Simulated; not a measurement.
## Electronic structure of MnO (slab) in real space

The calculation's input:

```
crystal:
  lattice:
    - [6.2826882799, 0.0, 0.0]
    - [0.0, 6.2826882799, 0.0]
    - [0.0, 0.0, 20.4425314868]
  atoms:
    - { symbol: Mn, position: [0.25, 0.25, 0.391340965], spin: 4.44 }
    - { symbol: Mn, position: [0.25, 0.75, 0.391340965], spin: 4.44 }
    - { symbol: Mn, position: [0.75, 0.25, 0.391340965], spin: 4.44 }
    - { symbol: Mn, position: [0.75, 0.75, 0.391340965], spin: 4.44 }
    - { symbol: O, position: [0.5, 0.5, 0.391340965], spin: 0.25 }
    - { symbol: O, position: [0.5, 0.0, 0.391340965], spin: 0.25 }
    - { symbol: O, position: [0.0, 0.5, 0.391340965], spin: 0.25 }
    - { symbol: O, position: [0.0, 0.0, 0.391340965], spin: 0.25 }
    - { symbol: Mn, position: [0.5, 0.5, 0.5], spin: 4.44 }
    - { symbol: Mn, position: [0.5, 0.0, 0.5], spin: 4.44 }
    - { symbol: Mn, position: [0.0, 0.5, 0.5], spin: 4.44 }
    - { symbol: Mn, position: [0.0, 0.0, 0.5], spin: 4.44 }
    - { symbol: O, position: [0.75, 0.75, 0.5], spin: 0.25 }
    - { symbol: O, position: [0.75, 0.25, 0.5], spin: 0.25 }
    - { symbol: O, position: [0.25, 0.75, 0.5], spin: 0.25 }
    - { symbol: O, position: [0.25, 0.25, 0.5], spin: 0.25 }
    - { symbol: Mn, position: [0.75, 0.75, 0.608659035], spin: 4.44 }
    - { symbol: Mn, position: [0.75, 0.25, 0.608659035], spin: 4.44 }
    - { symbol: Mn, position: [0.25, 0.75, 0.608659035], spin: 4.44 }
    - { symbol: Mn, position: [0.25, 0.25, 0.608659035], spin: 4.44 }
    - { symbol: O, position: [0.0, 0.0, 0.608659035], spin: 0.25 }
    - { symbol: O, position: [0.0, 0.5, 0.608659035], spin: 0.25 }
    - { symbol: O, position: [0.5, 0.0, 0.608659035], spin: 0.25 }
    - { symbol: O, position: [0.5, 0.5, 0.608659035], spin: 0.25 }
basis:
  ecutwfc: 420
kpoints:
  mp_grid: { grid: [3, 3, 1] }
hamiltonian:
  xc: pbe
scf:
  occupations: { method: gaussian, width: 0.1 }
output:
  forces: true
  eigenvalues: true
  populations: true
  write_density: true
  write_potential: true
  elf: true
  volumetric_format: npy
magnetization:
  spin_polarized: true
relax:
  adjacent_minimum: "off"
  f_tol: 0.03
  max_steps: 70
  constraints: [{ sites: [0, 1, 2, 3, 4, 5, 6, 7] }]
efield:
  axis: 3
  dipole_correction: true
  ramp_width: 0.04
```

Command:

```sh
dft run input.yaml --threads 4 --pin off --max-ram 10240MiB --backend cpu --events-out ev --progress --plain --runs-dir out
```

The fields are those of the run's last geometry, not of the input's.

The SCF solution may not be the lowest one; the program warned that another magnetic order may lie lower; spin-polarised.

Computed with DFT PBE, scalar-relativistic, plane waves, PAW.

In a PAW calculation such maps are meaningful between the atoms, not at the nuclei.

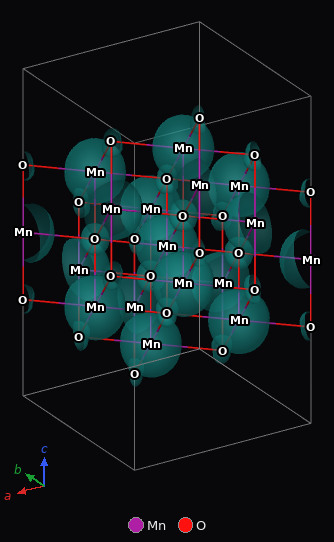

Figure 1. Isosurfaces of the magnetisation density (up minus down) at +0.2 (teal) and −0.2 e/Å³ (pink), seen at an oblique angle. Sticks mark near contacts.

Q: Describe the spin distribution.

A: The largest spin moments sit on Mn: +4.1 μB (×12) in one cell of 24 atoms, with smaller moments on O (up to +0.27 μB): parallel moments (a ferromagnetic arrangement) in this solution. The cell of the calculation (24 atoms) carries 58.9 μB of net spin moment. Only one sign reaches the isovalue.

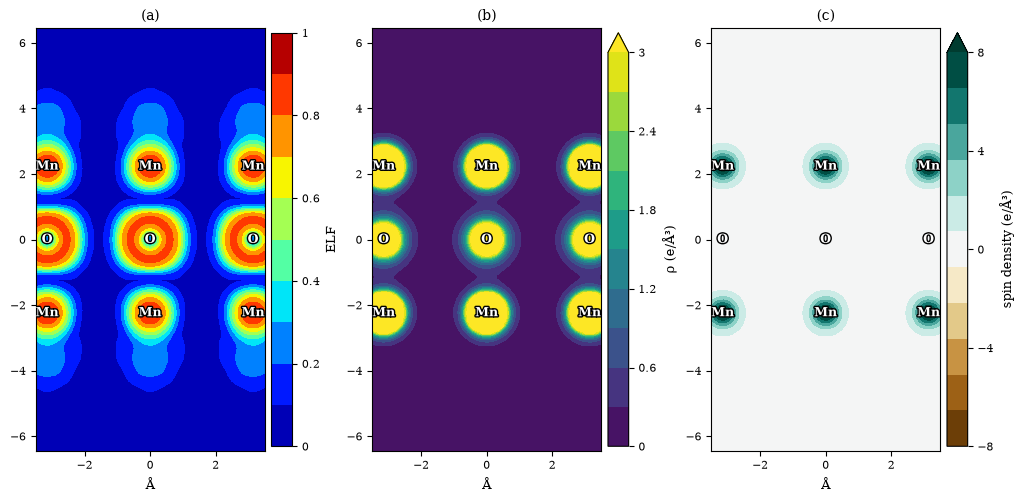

Figure 2. (a) ELF; (b) valence pseudo-density; (c) magnetisation density (up minus down) on the (100) plane of the calculation cell, a cut from vacuum to vacuum.

Q: Describe what can be read from this map.

A: The section cuts through Mn and O sites.
Mn–O (2.24 Å): the density is about 0.34 e/Å³ at the midpoint; the ELF peaks at about 0.80 in the valence shell of O, 0.6 Å from its nucleus, and is about 0.15 at the midpoint; no localised pair shows between them.
The density dies away to nearly zero in the vacuum.
The features right at Mn lie inside the PAW spheres, where the map follows smoothed inner orbitals and isn't to be read closely.

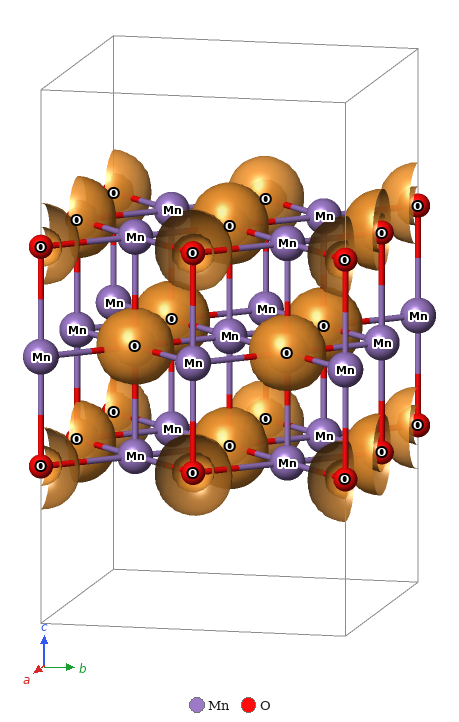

Figure 3. Isosurface of the electron localisation function at 0.75 (orange), seen slightly off an axis. Core shells and regions of very low density are left out. Sticks mark near contacts.

Q: Identify the bonds, lone pairs and shells in this picture.

A: At this value the surface marks out twelve regions wrapped around O (the valence shell of each), counted in one cell of 24 atoms. Counts are for one cell; the picture repeats the cell along the surface.


Mn–O (2.22 Å): the ELF peaks at about 0.80 in the valence shell of O, 0.6 Å from its nucleus, and is about 0.15 at the midpoint (no localised pair shows between them).

Run time: the PBE relaxation behind this (24 atoms in its input) took 48 s (wall time) on 4 threads of Intel Xeon 6975P-C (Granite Rapids), with a peak memory of 3.2 GiB. The host was shared, and the program was a development build.
